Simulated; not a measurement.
Cu₃Sn

Input

```
crystal:
  lattice:
    - [5.4538865126, 0.0, 0.0136347163]
    - [-2.7269432563, 4.7232042692, -0.0068173581]
    - [0.010731024, 0.0, 4.2924096058]
  atoms:
    - { symbol: Cu, position: [0.1561243538, 0.8438756462, 0.75] }
    - { symbol: Cu, position: [0.3122487077, 0.1561243538, 0.25] }
    - { symbol: Cu, position: [0.8438756462, 0.6877512923, 0.25] }
    - { symbol: Cu, position: [0.1561243538, 0.3122487077, 0.75] }
    - { symbol: Cu, position: [0.6877512923, 0.8438756462, 0.75] }
    - { symbol: Cu, position: [0.8438756462, 0.1561243538, 0.25] }
    - { symbol: Sn, position: [0.3333333333, 0.6666666667, 0.25] }
    - { symbol: Sn, position: [0.6666666667, 0.3333333333, 0.75] }
basis:
  ecutwfc: 420
kpoints:
  mp_grid: { grid: [12, 12, 10] }
hamiltonian:
  xc: pbesol
scf:
  occupations: { method: gaussian, width: 0.15 }
output:
  forces: true
  stress: true
  eigenvalues: true
  write_density: true
  write_potential: true
  elf: true
  volumetric_format: npy
```

Command:

```sh
dft run input.yaml --threads 2 --pin off --max-ram 5120MiB --backend cpu --events-out ev --progress --plain --runs-dir out
```

Below, planes, directions and counts refer to the conventional cell (a = 5.45 Å, b = 9.45 Å, c = 4.29 Å, α = 90.00°, β = 90.29°, γ = 90.00°).

Space group C2/c; a structure from a database of computed crystals, not necessarily the ambient phase; changed on purpose from its base cell (strain +0.0050 x Voigt [0, 0, 0, 0, 1, 0], atoms carried along); computed without spin polarisation.

Theory: DFT PBEsol, scalar-relativistic, plane waves, PAW.

What will maps of the valence pseudo-density and electron localisation function show?

Cu–Sn (2.73 Å): the density is about 0.28 e/Å³ at the midpoint; the ELF is about 0.35 at the midpoint.

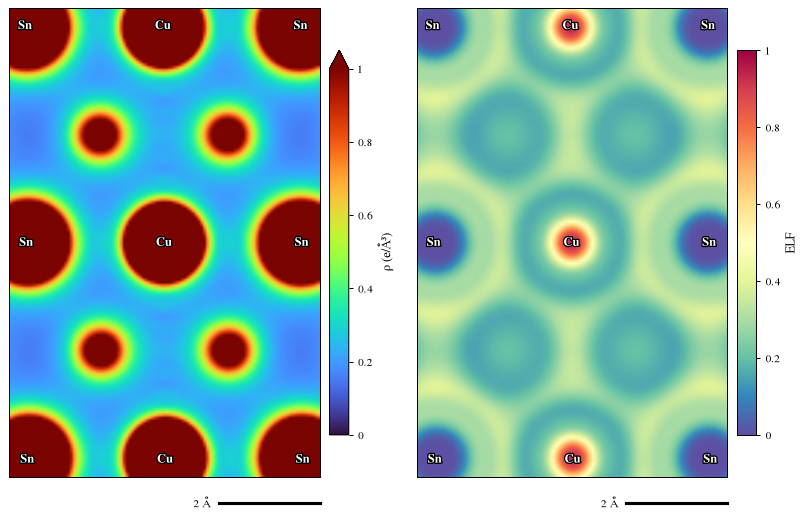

Computed valence pseudo-density and electron localisation function on the (010) plane of the conventional cell, in this order. Atoms just off the plane (Cu, 0.7 Å away) can leave unmarked features too.

The PBEsol single point behind this (8 atoms in its input) took 48 s on 2 threads of AMD EPYC 9R45 (Zen 5), with a peak memory of 2.4 GiB. The host was shared, and the program was a development build.
